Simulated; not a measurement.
The structure in question:

```
CELL_PARAMETERS angstrom
3.98846 0.00000 0.00000
-1.99423 3.45411 0.00000
0.00000 0.00000 6.71082
ATOMIC_POSITIONS crystal
Ga 0.33333 0.66667 0.00132
Ga 0.66667 0.33333 0.50132
As 0.33333 0.66667 0.37268
As 0.66667 0.33333 0.87268
```

Interpret the file: composition, symmetry and coordination.

Answer. The material is GaAs. The lattice is primitive hexagonal and the space group P6_3mc (No. 186). The arrangement is known as wurtzite. One cell contains 2 Ga, 2 As, 4 atoms in all. Ga bonds to four As in a tetrahedral arrangement at 2.46 to 2.49 Å. Each As atom has four Ga in a tetrahedral arrangement at 2.46 to 2.49 Å around it. The bonds build a three-dimensional framework.

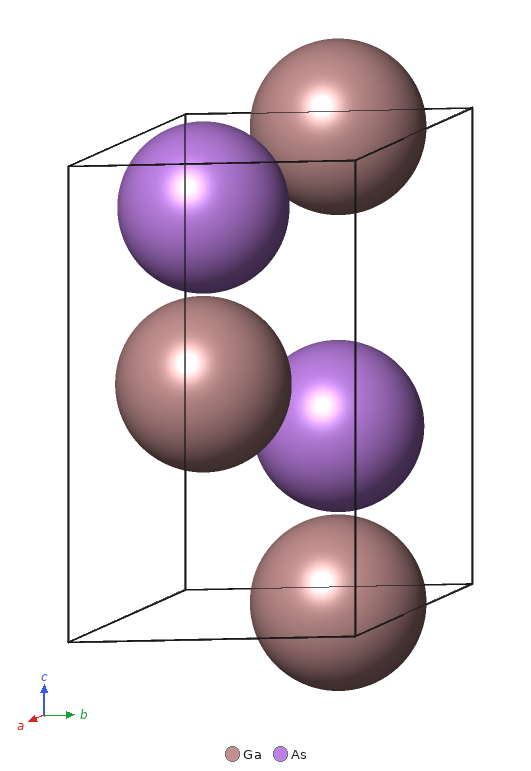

The crystal in a space-filling representation, seen slightly off an axis. The lines enclose the conventional unit cell; boundary atoms appear with their images. Colours: gallium pink, arsenic purple.

It goes back to a structure listed in the Materials Project. It was relaxed with DFT PBE, scalar-relativistic, plane waves, PAW under a constraint or pressure on the cell, so some stress remains.

Run time: the PBE cell relaxation behind this (4 atoms in its input) needed 1.7 min on one thread of Intel Xeon Platinum 8488C (Sapphire Rapids), with a peak memory of 0.51 GiB. The command was `dft run input.yaml --threads 1 --pin off --max-ram 2560MiB --backend cpu --events-out ev --progress --plain --runs-dir out`. The host was shared with other jobs. The program was a development build.
